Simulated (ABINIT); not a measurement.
**Optical-spectrum calculation, with input and output: AlAu (part 2 of 2)**

Continued. System: AlAu (Pm-3m, 2 atoms in the cell). Method: Kohn-Sham DFT of a periodic cell, PBEsol, PseudoDojo NC SR PBEsol v0.4.1 standard, no spin polarisation (ABINIT 10.8.3); cutoff 1034.03 eV, 12×12×12 k-mesh, fermi-dirac of 0.2 eV. The structure derives from a Materials Project entry.

Geometry of the input (Å; fractional positions):
```
3.1770  0.0000  0.0000
0.0000  3.1770  0.0000
0.0000  0.0000  3.1770
Au 0.5000  0.5000  0.5000
Al 0.0000  0.0000  0.0000
```

### What the program printed, continued
```
--- !ResultsGS
iteration_state: {dtset: 1, }
comment   : Summary of ground state results
lattice_vectors:
- [  6.0036712,   0.0000000,   0.0000000, ]
- [  0.0000000,   6.0036712,   0.0000000, ]
- [  0.0000000,   0.0000000,   6.0036712, ]
lattice_lengths: [   6.00367,    6.00367,    6.00367, ]
lattice_angles: [ 90.000,  90.000,  90.000, ] # degrees, (23, 13, 12)
lattice_volume:   2.1639673E+02
convergence: {deltae: -1.222E-12, res2:  3.865E-15, residm:  2.822E-04, diffor: null, }
etotal    :  -1.49764944E+02
entropy   :   0.00000000E+00
fermie    :   4.37100425E-01
cartesian_stress_tensor: # hartree/bohr^3
- [ -3.64510095E-06,   0.00000000E+00,   0.00000000E+00, ]
- [  0.00000000E+00,  -3.64510095E-06,   0.00000000E+00, ]
- [  0.00000000E+00,   0.00000000E+00,  -3.64510095E-06, ]
pressure_GPa:   1.0724E-01
xred      :
- [  5.0000E-01,   5.0000E-01,   5.0000E-01, Au]
- [  0.0000E+00,   0.0000E+00,   0.0000E+00, Al]
cartesian_forces: # hartree/bohr
- [ -0.00000000E+00,  -0.00000000E+00,  -0.00000000E+00, ]
- [ -0.00000000E+00,  -0.00000000E+00,  -0.00000000E+00, ]
force_length_stats: {min:   0.00000000E+00, max:   0.00000000E+00, mean:   0.00000000E+00, }
...

 Integrated electronic density in atomic spheres:
 ------------------------------------------------
 Atom  Sphere_radius  Integrated_density
    1        2.00000         15.52500140
    2        2.00000          0.81562873
================================================================================

 ----iterations are completed or convergence reached----

 Mean square residual over all n,k,spin=   53.789E-08; max=  28.221E-05
 reduced coordinates (array xred) for    2 atoms
       0.500000000000      0.500000000000      0.500000000000
       0.000000000000      0.000000000000      0.000000000000
 rms dE/dt=  0.0000E+00; max dE/dt=  0.0000E+00; dE/dt below (all hartree)
    1       0.000000000000      0.000000000000      0.000000000000
    2       0.000000000000      0.000000000000      0.000000000000

 cartesian coordinates (angstrom) at end:
    1      1.58850297892134     1.58850297892134     1.58850297892134
    2      0.00000000000000     0.00000000000000     0.00000000000000

 cartesian forces (hartree/bohr) at end:
    1     -0.00000000000000    -0.00000000000000    -0.00000000000000
    2     -0.00000000000000    -0.00000000000000    -0.00000000000000
 frms,max,avg= 0.0000000E+00 0.0000000E+00   0.000E+00  0.000E+00  0.000E+00 h/b

 cartesian forces (eV/Angstrom) at end:
    1     -0.00000000000000    -0.00000000000000    -0.00000000000000
    2     -0.00000000000000    -0.00000000000000    -0.00000000000000
 frms,max,avg= 0.0000000E+00 0.0000000E+00   0.000E+00  0.000E+00  0.000E+00 e/A
 length scales=  6.003671160700  6.003671160700  6.003671160700 bohr
              =  3.177005957843  3.177005957843  3.177005957843 angstroms
 Fermi (or HOMO) energy (hartree) =   0.43710   Average Vxc (hartree)=  -0.44690
 Eigenvalues (hartree) for nkpt=  56  k points:
 kpt#   1, nband= 15, wtk=  0.00463, kpt=  0.0417  0.0417  0.0417 (reduced coord)
  -3.50119   -1.71055   -1.71055   -1.71055    0.00715    0.18349    0.18349    0.25622
   0.25672    0.25672    0.53210    0.53579    0.53579    0.71448    0.71833
      occupation numbers for kpt#   1
   2.00000    2.00000    2.00000    2.00000    2.00000    2.00000    2.00000    2.00000
   2.00000    2.00000    0.00000    0.00000    0.00000    0.00000    0.00000
 prteigrs : prtvol=0 or 1, do not print more k-points.

--- !EnergyTerms
iteration_state     : {dtset: 1, }
comment             : Components of total free energy in Hartree
kinetic             :  4.32507187572307E+01
hartree             :  3.75401061366806E+01
xc                  : -2.62250775393879E+01
Ewald energy        : -9.50435772916276E+01
psp_core            :  3.34522784899694E+00
local_psp           : -1.15441604138134E+02
non_local_psp       :  2.81273394975629E+00
internal            : -1.49761472276485E+02
'-kT*entropy'       : -3.47219764137592E-03
total_energy        : -1.49764944474126E+02
total_energy_eV     : -4.07531175019334E+03
band_energy         : -1.40375328188013E+01
...

 Cartesian components of stress tensor (hartree/bohr^3)
  sigma(1 1)= -3.64510095E-06  sigma(3 2)=  0.00000000E+00
  sigma(2 2)= -3.64510095E-06  sigma(3 1)=  0.00000000E+00
  sigma(3 3)= -3.64510095E-06  sigma(2 1)=  0.00000000E+00

-Cartesian components of stress tensor (GPa)         [Pressure=  1.0724E-01 GPa]
- sigma(1 1)= -1.07242573E-01  sigma(3 2)=  0.00000000E+00
- sigma(2 2)= -1.07242573E-01  sigma(3 1)=  0.00000000E+00
- sigma(3 3)= -1.07242573E-01  sigma(2 1)=  0.00000000E+00

================================================================================
== DATASET  2 ==================================================================

--- !DatasetInfo
iteration_state: {dtset: 2, }
dimensions: {natom: 2, nkpt: 56, mband: 27, nsppol: 1, nspinor: 1, nspden: 1, mpw: 2442, }
cutoff_energies: {ecut:  38.0, pawecutdg:  -1.0, }
electrons: {nelect:   2.20000000E+01, charge:   0.00000000E+00, occopt:   3.00000000E+00, tsmear:   7.34986444E-03, }
meta: {optdriver: 0, ionmov: 0, optcell: 0, iscf: -3, paral_kgb: 0, }
...

 mkfilename : getden/=0, take file _DEN from output of DATASET   1.

 Real(R)+Recip(G) space primitive vectors, cartesian coordinates (Bohr,Bohr^-1):
 R(1)=  6.0036712  0.0000000  0.0000000  G(1)=  0.1665648  0.0000000  0.0000000
 R(2)=  0.0000000  6.0036712  0.0000000  G(2)=  0.0000000  0.1665648  0.0000000
 R(3)=  0.0000000  0.0000000  6.0036712  G(3)=  0.0000000  0.0000000  0.1665648
 Unit cell volume ucvol=  2.1639673E+02 bohr^3
 Angles (23,13,12)=  9.00000000E+01  9.00000000E+01  9.00000000E+01 degrees

 getcut: wavevector=  0.0000  0.0000  0.0000  ngfft=  36  36  36
         ecut(hartree)=     38.000   => boxcut(ratio)=   2.16087
--------------------------------------------------------------------------------

================================================================================

--- !BeginCycle
iteration_state: {dtset: 2, }
solver: {iscf: -3, nstep: 120, nline: 4, wfoptalg: 0, }
tolerances: {tolwfr: 1.00E-12, }
...

     iter   Etot(hartree)      deltaE(h)  residm     vres2
 Non-SCF case, kpt    1 (  0.04167  0.04167  0.04167), residuals and eigenvalues=
  9.96E-13  4.26E-13  5.65E-13  5.13E-13  5.96E-13  5.77E-13  8.31E-13  8.47E-13
  9.36E-13  9.10E-13  2.47E-13  4.10E-13  2.89E-13  8.14E-13  5.35E-13  4.14E-13
  7.49E-13  8.76E-13  9.57E-13  4.85E-13  4.63E-13  6.14E-13  6.99E-13  8.50E-13
  3.06E-12  1.58E-10  2.17E-08
 -3.5012E+00 -1.7106E+00 -1.7106E+00 -1.7106E+00  7.1475E-03  1.8349E-01
  1.8349E-01  2.5622E-01  2.5672E-01  2.5672E-01  5.3210E-01  5.3579E-01
  5.3579E-01  7.1448E-01  7.1833E-01  7.1833E-01  1.0218E+00  1.0218E+00
  1.0362E+00  1.0528E+00  1.0963E+00  1.0963E+00  1.1514E+00  1.1514E+00
  1.1748E+00  1.2810E+00  1.2810E+00
 prteigrs : prtvol=0 or 1, do not print more k-points.

--- !ResultsGS
iteration_state: {dtset: 2, }
comment   : Summary of ground state results
lattice_vectors:
- [  6.0036712,   0.0000000,   0.0000000, ]
- [  0.0000000,   6.0036712,   0.0000000, ]
- [  0.0000000,   0.0000000,   6.0036712, ]
lattice_lengths: [   6.00367,    6.00367,    6.00367, ]
lattice_angles: [ 90.000,  90.000,  90.000, ] # degrees, (23, 13, 12)
lattice_volume:   2.1639673E+02
convergence: {deltae:  0.000E+00, res2:  0.000E+00, residm:  9.993E-13, diffor:  0.000E+00, }
etotal    :  -1.49764944E+02
entropy   :   0.00000000E+00
fermie    :   4.37100424E-01
cartesian_stress_tensor: null
pressure_GPa: null
xred      :
- [  5.0000E-01,   5.0000E-01,   5.0000E-01, Au]
- [  0.0000E+00,   0.0000E+00,   0.0000E+00, Al]
cartesian_forces: null
force_length_stats: {min: null, max: null, mean: null, }
...

 Integrated electronic density in atomic spheres:
 ------------------------------------------------
 Atom  Sphere_radius  Integrated_density
    1        2.00000         15.52500139
    2        2.00000          0.81562873
================================================================================

 ----iterations are completed or convergence reached----

 Mean square residual over all n,k,spin=   50.984E-14; max=  99.934E-14
 reduced coordinates (array xred) for    2 atoms
       0.500000000000      0.500000000000      0.500000000000
       0.000000000000      0.000000000000      0.000000000000

 cartesian coordinates (angstrom) at end:
    1      1.58850297892134     1.58850297892134     1.58850297892134
    2      0.00000000000000     0.00000000000000     0.00000000000000
 length scales=  6.003671160700  6.003671160700  6.003671160700 bohr
              =  3.177005957843  3.177005957843  3.177005957843 angstroms
 Eigenvalues (hartree) for nkpt=  56  k points:
 kpt#   1, nband= 27, wtk=  0.00463, kpt=  0.0417  0.0417  0.0417 (reduced coord)
  -3.50119   -1.71055   -1.71055   -1.71055    0.00715    0.18349    0.18349    0.25622
   0.25672    0.25672    0.53210    0.53579    0.53579    0.71448    0.71833    0.71833
   1.02178    1.02178    1.03622    1.05283    1.09627    1.09627    1.15138    1.15138
   1.17481    1.28101    1.28101
      occupation numbers for kpt#   1
   2.00000    2.00000    2.00000    2.00000    2.00000    2.00000    2.00000    2.00000
   2.00000    2.00000    0.00000    0.00000    0.00000    0.00000    0.00000    0.00000
   0.00000    0.00000    0.00000    0.00000    0.00000    0.00000    0.00000    0.00000
   0.00000    0.00000    0.00000
 prteigrs : prtvol=0 or 1, do not print more k-points.

--- !EnergyTerms
iteration_state     : {dtset: 2, }
comment             : Components of total free energy in Hartree
kinetic             :  4.32507187602845E+01
hartree             :  3.75401061366806E+01
xc                  : -2.62250775393879E+01
Ewald energy        : -9.50435772916276E+01
psp_core            :  3.34522784899694E+00
local_psp           : -1.15441604138134E+02
non_local_psp       :  2.81273396527957E+00
internal            : -1.49761472257908E+02
'-kT*entropy'       : -3.47219764510316E-03
total_energy        : -1.49764944455553E+02
...

--- !EnergyTermsDC
iteration_state     : {dtset: 2, }
comment             : '"Double-counting" decomposition of free energy'
band_energy         : -1.40375328598073E+01
Ewald energy        : -9.50435772916276E+01
psp_core            :  3.34522784899694E+00
xc_dc               : -4.40255899740591E+01
internal            : -1.49761472276497E+02
'-kT*entropy'       : -3.47219764510316E-03
total_energy_dc     : -1.49764944474142E+02
...

================================================================================
== DATASET  3 ==================================================================

--- !DatasetInfo
iteration_state: {dtset: 3, }
dimensions: {natom: 2, nkpt: 56, mband: 23, nsppol: 1, nspinor: 1, nspden: 1, mpw: 2442, }
cutoff_energies: {ecut:  38.0, pawecutdg:  -1.0, }
electrons: {nelect:   2.20000000E+01, charge:   0.00000000E+00, occopt:   3.00000000E+00, tsmear:   7.34986444E-03, }
meta: {optdriver: 8, wfk_task: 7, }
...

 mkfilename : getwfk/=0, take file _WFK from output of DATASET   2.

--------------------------------------------------------------------------------

 Computation of velocity matrix elements (DDK)

 Parameters extracted from the Abinit header:
    ecut:     38.0
    nkpt:    1728
    mband:   27
    nsppol:  1
    nspinor: 1
    useylm:  0
    inclvkb: 2
    bmin: 1, bmax: 27
    Computing diagonal and off-diagonal matrix elements
    Between band index bmin: 1, bmax: 27

== END DATASET(S) ==============================================================
================================================================================

 -outvars: echo values of variables after computation  --------
            acell      6.0036711607E+00  6.0036711607E+00  6.0036711607E+00 Bohr
           etotal1    -1.4976494447E+02
           etotal2    -1.4976494447E+02
           etotal3     0.0000000000E+00
            fcart1    -0.0000000000E+00 -0.0000000000E+00 -0.0000000000E+00
                      -0.0000000000E+00 -0.0000000000E+00 -0.0000000000E+00
            fcart3     0.0000000000E+00  0.0000000000E+00  0.0000000000E+00
                       0.0000000000E+00  0.0000000000E+00  0.0000000000E+00
           strten1    -3.6451009548E-06 -3.6451009548E-06 -3.6451009548E-06
                       0.0000000000E+00  0.0000000000E+00  0.0000000000E+00
           strten3     0.0000000000E+00  0.0000000000E+00  0.0000000000E+00
                       0.0000000000E+00  0.0000000000E+00  0.0000000000E+00
           xangst      1.5885029789E+00  1.5885029789E+00  1.5885029789E+00
                       0.0000000000E+00  0.0000000000E+00  0.0000000000E+00
             xred      5.0000000000E-01  5.0000000000E-01  5.0000000000E-01
                       0.0000000000E+00  0.0000000000E+00  0.0000000000E+00
 Calculation completed.
```

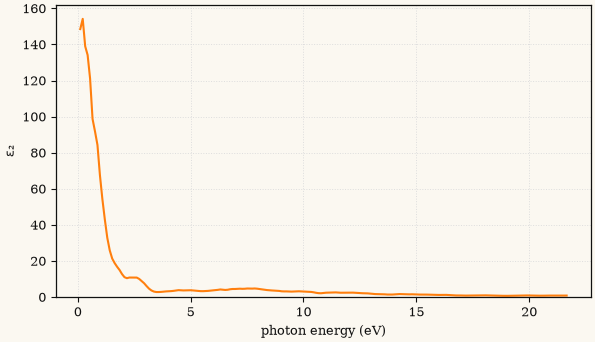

Imaginary part of the dielectric function (first component that the program prints). The highest peak, 154.2, lies at 0.22 eV.
